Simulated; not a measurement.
## Band-structure calculation, with input and output: WS$_{2}$

WS$_{2}$ (P-3m1, 12 atoms in the cell), computed with DFT, r2SCAN+rVV10, plane waves, PAW, no spin polarisation.

The structure derives from a Materials Project entry. The geometry comes from this level: r2scan-rvv10.

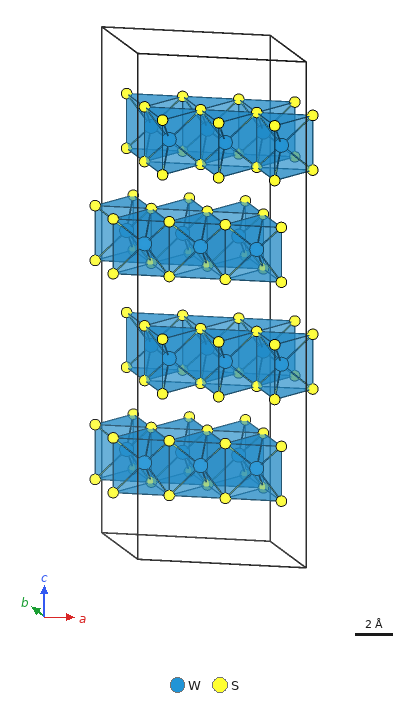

The input geometry (polyhedral view of the 3 × 2 repeat of the cell, with the vacuum cut short, seen slightly off an axis; polyhedra are completed across the faces of the cell). An atom can appear more than once, as a periodic image.

**Key numbers**

```csv
quantity,value
outcome,converged
space group (tolerance 0.01 Å),P-3m1 (164)
electrons treated,104
free energy,−48830.7864 eV
Fermi energy,7.318 eV
gap on the k-point mesh,1.28 eV
pressure,−0.01 GPa
largest force (length of the vector),0.002 eV/Å
hardware,"4 threads of Arm Neoverse V1, 24 GiB of memory available, shared host"
wall time,44 s (CPU time 2.8 min)
peak memory,2 GiB
```

Spin–orbit coupling is left out, which matters for W.

**Input**
```yaml
crystal:
  lattice:
    - [3.1697965143, 0.0, 0.0]
    - [-1.5848982572, 2.7451243062, 0.0]
    - [0.0, 0.0, 34.2126513171]
  atoms:
    - { symbol: W, position: [0.6666666667, 0.3333333333, 0.4087355517] }
    - { symbol: W, position: [0.6666666667, 0.3333333333, 0.7740797002] }
    - { symbol: W, position: [0.3333333333, 0.6666666667, 0.2259202998] }
    - { symbol: W, position: [0.3333333333, 0.6666666667, 0.5912644483] }
    - { symbol: S, position: [0.6666666667, 0.3333333333, 0.1802525597] }
    - { symbol: S, position: [0.6666666667, 0.3333333333, 0.5455856527] }
    - { symbol: S, position: [0.3333333333, 0.6666666667, 0.3630565718] }
    - { symbol: S, position: [0.3333333333, 0.6666666667, 0.7283933646] }
    - { symbol: S, position: [0.6666666667, 0.3333333333, 0.2716066354] }
    - { symbol: S, position: [0.6666666667, 0.3333333333, 0.6369434282] }
    - { symbol: S, position: [0.3333333333, 0.6666666667, 0.4544143473] }
    - { symbol: S, position: [0.3333333333, 0.6666666667, 0.8197474403] }
kpoints:
  mp_grid: { grid: [12, 12, 2] }
  band_path:
    path:
      - [0.0, 0.0, 0.0]
      - [0.5, 0.0, 0.0]
      - [0.3333333333, 0.3333333333, 0.0]
      - [0.0, 0.0, 0.5]
      - [0.5, 0.0, 0.5]
      - [0.3333333333, 0.3333333333, 0.5]
    npoints: 1
hamiltonian:
  xc: r2scan
  dispersion: rvv10
scf:
  occupations: { method: fermi_dirac, width: 0.03 }
  n_extra_bands: 7
output:
  forces: true
  stress: true
  eigenvalues: true
```

Command:
```bash
dft run input.yaml --threads 4 --pin off --max-ram 4608MiB --backend cpu --events-out ev --progress --plain --runs-dir out
```

**The program's output**
```
scf.n_extra_bands = 7 over 52 filled bands (N_el = 104.0): the run solves 59 bands
Engine: dft, aarch64-unknown-linux-gnu
Pseudopotentials: kind: paw
Pseudopotential: W, paw, valence charge 14, recommended cutoff 500 eV (meta_gga), W.paw
Pseudopotential: S, paw, valence charge 6, recommended cutoff 500 eV (meta_gga), S.paw
Functional definition: r2SCAN+rVV10
  parameter k0 = 0.174
  parameter k1 = 0.065
  parameter a1 = 4.9479
  exchange = r2scan_x(k0 = k0, k1 = k1, a1 = a1)
  correlation = r2scan_c + rvv10(11.95, 0.0093)
Crystal: 12 atoms, lattice volume = 297.701 Å³
Basis set: ecut = 500 eV, 7523 PW (Γ), exchange–correlation on 108×108×1152 points (64 copies of the dense FFT grid, shifted against one another)
Bands: 59, of which v1, the nominal top of the filled ones, is band 52 counted from 1 (51 counted from 0)
Symmetry: 12 space group operations
Space group: P-3m1 (ITA 164), of the structure as read, at distance tolerance 6.7e-5 Å
k-points: 38 of 288
Non-local potential: W, projectors of the file, l = 0: 3, l = 1: 2, l = 2: 2, l = 3: 1
Non-local potential: S, projectors of the file, l = 0: 2, l = 1: 2, l = 2: 2
PAW form: soft (Blöchl's): semilocal exchange-correlation on the pseudo side does not see the compensation charge
rVV10 density: all electrons in the spheres
PAW frozen core: W, regenerated for the run's functional (the file was generated under x = pbe(κ = 0.804, μ = 0.2195149727645171), c = pbe(β = 0.06672455060314922))
PAW frozen core: S, regenerated for the run's functional (the file was generated under x = pbe(κ = 0.804, μ = 0.2195149727645171), c = pbe(β = 0.06672455060314922))
PAW one-centre angular grid: W, 590 points (default); XC on 160 Gauss nodes
PAW one-centre angular grid: S, 302 points (default); XC on 160 Gauss nodes
Initial density: superposition of atomic densities (neutral atoms: chi_scale 0, normalization atom), corrected by the library's trained network
Initial wavefunctions: pseudopotential atomic-orbital guess
Functional: x = r2scan, c = r2scan + rvv10(b = 11.95, C = 0.0093); τ floored in thin density (d = 2e-4 eV/Å³)
SCF iter   1: F=—  HF=-48830.503635 eV  |F-HF|=—  |Δ(HF+E_count)|=         —  Δρ=6.96e-3  dr2=1.31e-1  dr2_τ=3.29e-1  ethr=1.77e-3  ⟨swp⟩=8.1  Hψ=10417  notcnv=0
preconditioner: auto → Resta (q_TF=auto, 2.290 Å⁻¹)  ε∞=5.6  [insulator: Δε(μ)=1.239 eV  Ē_g=8.478 eV  σ=0.030 eV  W_gap=1.00  n_scr=30 (ndim 8)  ℏωp=18.3 eV  f_vac=0.273  D(μ)=0.00/eV (n_scr^D=0)  ε∞_Penn≈5.6  vacuum switching on, ρ_ref=5.2e-3 e/Å³]
SCF iter   2: F=—  HF=-48830.773985 eV  |F-HF|=—  |Δ(HF+E_count)|=   2.70e-1  Δρ=3.98e-3  dr2=3.91e-2  dr2_τ=5.27e-3  ethr=1.26e-4  ⟨swp⟩=3.5  Hψ=4938  notcnv=0  defer=78
SCF iter   3: F=—  HF=-48830.779298 eV  |F-HF|=—  |Δ(HF+E_count)|=   5.31e-3  Δρ=2.34e-3  dr2=7.76e-3  dr2_τ=9.95e-4  ethr=3.76e-5  ⟨swp⟩=2.1  Hψ=3255  notcnv=0  defer=78
SCF iter   4: F=—  HF=-48830.786310 eV  |F-HF|=—  |Δ(HF+E_count)|=   7.01e-3  Δρ=3.88e-4  dr2=8.38e-4  dr2_τ=3.53e-5  ethr=7.47e-6  ⟨swp⟩=2.9  Hψ=4986  notcnv=0  defer=78
SCF iter   5: F=—  HF=-48830.786503 eV  |F-HF|=—  |Δ(HF+E_count)|=   1.93e-4  Δρ=1.12e-4  dr2=1.14e-4  dr2_τ=5.07e-6  ethr=8.05e-7  ⟨swp⟩=2.4  Hψ=3754  notcnv=0  defer=78
SCF iter   6: F=—  HF=-48830.786521 eV  |F-HF|=—  |Δ(HF+E_count)|=   1.73e-5  Δρ=4.32e-5  dr2=9.24e-6  dr2_τ=2.96e-7  ethr=1.10e-7  ⟨swp⟩=2.2  Hψ=3302  notcnv=0  defer=78
SCF iter   7: F=—  HF=-48830.786436 eV  |F-HF|=—  |Δ(HF+E_count)|=   8.50e-5  Δρ=1.03e-5  dr2=7.04e-7  dr2_τ=2.09e-8  ethr=8.88e-9  ⟨swp⟩=2.2  Hψ=3619  notcnv=0  defer=78
SCF iter   8: F=—  HF=-48830.786437 eV  |F-HF|=—  |Δ(HF+E_count)|=   8.91e-7  Δρ=4.35e-6  dr2=2.42e-7  dr2_τ=1.39e-8  ethr=9.62e-11  ⟨swp⟩=14.1  Hψ=12777  notcnv=0
SCF iter   9: F=-48830.786437 eV  HF=-48830.786437 eV  |F-HF|=1.56e-8  |Δ(HF+E_count)|=   3.56e-8  Δρ=1.81e-6  dr2=3.26e-8  dr2_τ=1.98e-9  ethr=9.62e-11  ⟨swp⟩=5.4  Hψ=8805  notcnv=0
SCF 1 converged in 9 iterations: F = -48830.786437 eV  dr2 = 3.26e-8
  greatest PAW one-centre occupation: 0.999 electrons in one spin orbital (limit 2), on the W atom at site 3 (counted from 0), in its partial waves of l = 0
NSCF: frozen V_eff on 6 k-points
SCF converged after 9 iterations
Free energy (F): -48830.786437 eV
Harris-Foulkes:  -48830.786437 eV  (|F-HF|=1.56e-8)
Internal energy: -48830.786437 eV  (E = F + TS)
E sigma→0 (E₀):  -48830.786437 eV
Fermi energy:    7.317558 eV
--- Per-component energies (eV) ---
  E_band       = -1327.337560
  E_kinetic    = 2666.202621
  E_local      = -58446.253466  (includes V_loc(G=0)·N_el)
  E_nonlocal   = 230.707968
  E_hartree    = 28253.066282
  E_xc         = -1717.582395
  E_vxc        = -1799.084307  (∫ρ·V_xc dr)
  E_paw        = -39248.655139  (= ΣΔE_a)
  E_vpaw       = -574.229632  (= ΣTr[D̂ρ^β])
  E_aug_tail   = -0.000117  (compensation charges beyond the density's cutoff)
  E_vtau       = 89.217542  (kinetic-family band-sum trace: ∫τ·v_τ [+ j·A + Jᵃ·Aᵃ] dr)
  E_ewald      = 19434.957739
  E_core_change = -3.229929  (= ΣΔE_core)
  E_smearing   = -0.000000  (= −TS)
  E_closure    = -0.000000  (closes the sum)
  Σ components = -48830.786437   (vs F -48830.786437, Δ=0.00e0)
--- Forces (eV/Å), atoms counted from 1 ---
  atom   1  W      0.00000000    -0.00000000    -0.00059575
  atom   2  W      0.00000000     0.00000000     0.00052221
  atom   3  W      0.00000000     0.00000000    -0.00052221
  atom   4  W     -0.00000000     0.00000000     0.00059575
  atom   5  S      0.00000000    -0.00000000     0.00090549
  atom   6  S      0.00000000    -0.00000000     0.00114788
  atom   7  S     -0.00000000     0.00000000    -0.00016628
  atom   8  S     -0.00000000     0.00000000     0.00155760
  atom   9  S      0.00000000    -0.00000000    -0.00155760
  atom  10  S      0.00000000    -0.00000000     0.00016628
  atom  11  S     -0.00000000     0.00000000    -0.00114788
  atom  12  S     -0.00000000     0.00000000    -0.00090549
  max |Σ_I F_I| component: 6.94e-18 eV/Å
--- Stress (GPa, compression-positive) ---
       -0.001591       0.000000      -0.000000
        0.000000      -0.001591      -0.000000
       -0.000000      -0.000000      -0.014597
  P = ⅓ Tr σ = -0.0059 GPa (-0.059 kbar)
--- Band table (eV; the first three rows and the last of 38) ---
  k-point 0: bands = ["-69.7407", "-69.7407", "-69.7389", "-69.7389", "-33.3895", "-33.3894", "-33.3872", "-33.3872", "-33.2194", "-33.2194", "-33.2194", "-33.2194", "-33.2173", "-33.2173", "-33.2173", "-33.2173", "-9.5166", "-9.4659", "-9.4067", "-9.3607", "-7.8401", "-7.7384", "-7.6268", "-7.5422", "-0.9761", "-0.7464", "-0.4536", "-0.1984", "3.0609", "3.0611", "3.0611", "3.0663", "3.0663", "3.0719", "3.0719", "3.0730", "3.0730", "3.5237", "4.1242", "4.3461", "4.3461", "4.3602", "4.3602", "4.3743", "4.3743", "4.3827", "4.3827", "4.7335", "5.7515", "6.1410", "6.4873", "6.7044", "9.2080", "9.2080", "9.2091", "9.2091", "9.2196", "9.2196", "9.2240"]
  k-point 1: bands = ["-69.7407", "-69.7407", "-69.7389", "-69.7389", "-33.3895", "-33.3894", "-33.3872", "-33.3872", "-33.2194", "-33.2194", "-33.2194", "-33.2194", "-33.2173", "-33.2173", "-33.2173", "-33.2173", "-9.5166", "-9.4659", "-9.4067", "-9.3607", "-7.8401", "-7.7384", "-7.6268", "-7.5422", "-0.9761", "-0.7464", "-0.4536", "-0.1984", "3.0609", "3.0611", "3.0611", "3.0663", "3.0663", "3.0719", "3.0719", "3.0730", "3.0730", "3.5237", "4.1242", "4.3461", "4.3461", "4.3602", "4.3602", "4.3743", "4.3743", "4.3827", "4.3827", "4.7335", "5.7515", "6.1410", "6.4873", "6.7044", "9.2080", "9.2080", "9.2091", "9.2091", "9.2196", "9.2196", "9.2241"]
  k-point 2: bands = ["-69.7394", "-69.7394", "-69.7376", "-69.7376", "-33.3847", "-33.3847", "-33.3825", "-33.3824", "-33.2450", "-33.2450", "-33.2429", "-33.2429", "-33.2253", "-33.2253", "-33.2232", "-33.2232", "-9.3954", "-9.3448", "-9.2856", "-9.2396", "-7.7918", "-7.6928", "-7.5846", "-7.5030", "-0.8331", "-0.6054", "-0.3131", "-0.0563", "2.7526", "2.7601", "2.7675", "2.7705", "2.8386", "3.1761", "3.1829", "3.1896", "3.1918", "3.2171", "3.6006", "3.8126", "4.1566", "4.1719", "4.1872", "4.1966", "4.4251", "4.4868", "4.6636", "5.0096", "5.7389", "6.0703", "6.3439", "6.5036", "9.0871", "9.1036", "9.1200", "9.1357", "9.1367", "9.1789", "9.1798"]
  k-point 37: bands = ["-69.7183", "-69.7183", "-69.7165", "-69.7165", "-33.4970", "-33.4970", "-33.4948", "-33.4948", "-33.4603", "-33.4603", "-33.4582", "-33.4582", "-33.3095", "-33.3095", "-33.3073", "-33.3073", "-6.8620", "-6.8620", "-6.8520", "-6.8520", "-6.7529", "-6.7529", "-6.7419", "-6.7419", "-0.0144", "0.0240", "0.0674", "0.0993", "0.4406", "0.4406", "0.4668", "0.4668", "1.2925", "1.3543", "1.4187", "1.4639", "1.9057", "1.9057", "2.0031", "2.0031", "2.5976", "2.5976", "2.7354", "2.7354", "3.5817", "3.5817", "3.6512", "3.6512", "6.0114", "6.0573", "6.1117", "6.1539", "8.0676", "8.0676", "8.0721", "8.0721", "9.1740", "9.4463", "9.7931"]
```

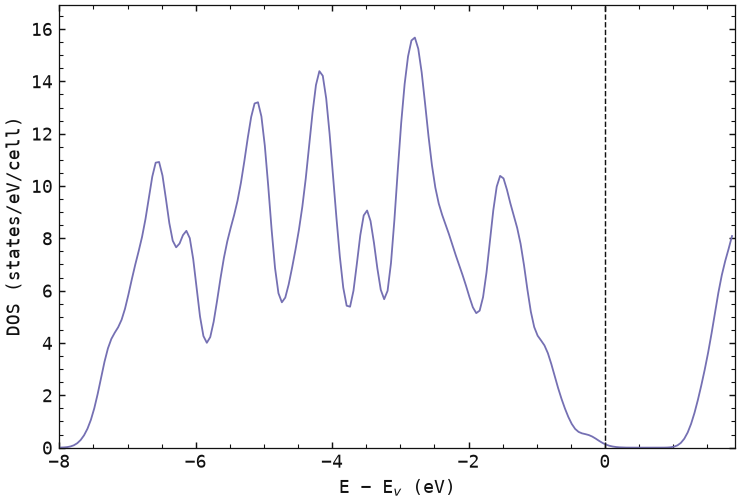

Density of states (the curve is built from the levels of the k mesh with Gaussians 0.3 eV wide, which also blur the band edges), with energies from the valence-band top. There is a gap of 1.28 eV on the k-point mesh. The curves stop near 1.3 eV above the Fermi level, where the computed bands end. Small ripples come from the finite k-point mesh.
